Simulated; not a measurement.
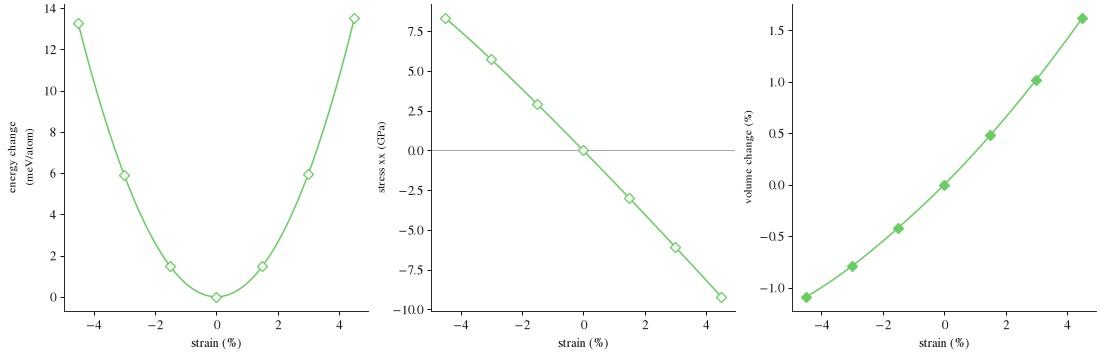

Calculation: energy, stress and cell of a relaxed crystal along a series of strains, atoms and what the cell freedom names relaxed within the symmetry; stress is positive in compression; plane waves with PAW datasets, Γ-centred k mesh; energies extrapolated to zero smearing. Level: PBEsol, no spin polarisation.

wave cutoff 420 eV; k mesh 14×14×14; occupations Gaussian; smearing width 0.1 eV; strain kind uniaxial along a; cell freedom lengths b and c free, angles held.

Cell as given: a = 3.525 Å, b = 3.525 Å, c = 3.525 Å, α = 90.00°, β = 90.00°, γ = 90.00°; 4 atoms.

Figure. Energy change, stress xx and volume change against strain for Ni₃Ge, space group Pm-3m (No. 221).

The energy rises on both sides of the starting structure, which is therefore the lowest of these points. The energy change is 13.26 meV/atom at strain −4.5 % and 13.52 meV/atom at 4.5 %; the lowest computed point is at strain 0.0 % (0.00 meV/atom). The stress xx falls from 8.34 GPa at strain −4.5 % to −9.21 GPa at 4.5 %, and changes sign near 0.0 %. The volume change rises from −1.09 % at strain −4.5 % to 1.62 % at 4.5 %. The solid is metallic at every point.

Keep in mind: no spin polarisation, a magnetic state may lie lower.

Wall time of the runs with 4 atoms in the input: PBEsol single point, 7.8 s on one thread of AMD EPYC 7R43 (Zen 3); PBEsol cell relaxation (6 runs), 87 s to 1.9 min each on one thread of Arm Neoverse V2. Each time covers all that its run computed. The hosts were shared, so the times are rough. The program was a development build.
